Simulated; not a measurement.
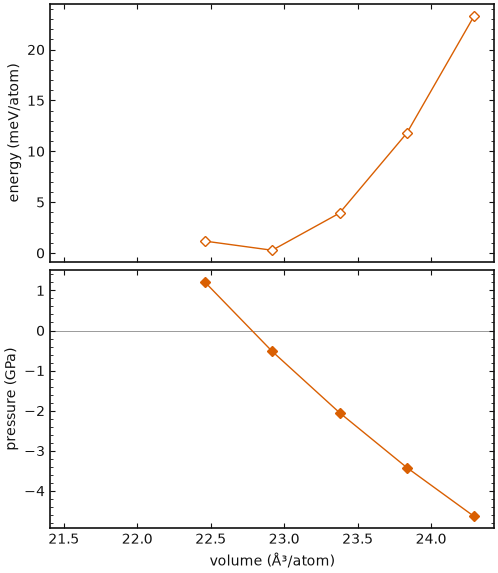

The picture above shows the energy and pressure against volume for SnAs, space group Fm-3m (No. 225).

Cell as given: a = 4.017 Å, b = 4.017 Å, c = 4.017 Å, α = 60.00°, β = 60.00°, γ = 60.00°; 2 atoms.

How it was computed, with an electronic-structure code: plane-wave DFT, no spin polarisation; energies at scaled volumes of the given cell, shape and fractions fixed, counted from the fit's minimum, third-order Birch-Murnaghan fit. Level: HSEsol.

- k mesh: 4×4×4
- occupations: Fermi–Dirac
- smearing width: 0.05 eV
- potentials: built-in PAW
- wave cutoff: 420 eV
- density cutoff: 1680 eV

The points at volume 21.54 Å³/atom and 22.00 Å³/atom are left out of the plot. What values does the calculation give there?

```json
{"volume (Å³/atom)": "21.54", "energy (meV/atom)": "19.37", "pressure (GPa)": "5.31"}
{"volume (Å³/atom)": "22.00", "energy (meV/atom)": "7.30", "pressure (GPa)": "3.14"}
```

Note: coarse k mesh.

Run time: the HSEsol equation of state behind this (2 atoms in its input) took 55 s (wall time) on 2 threads of AMD EPYC 9B14 (Zen 4). The host was shared with other jobs. The program was a development build.
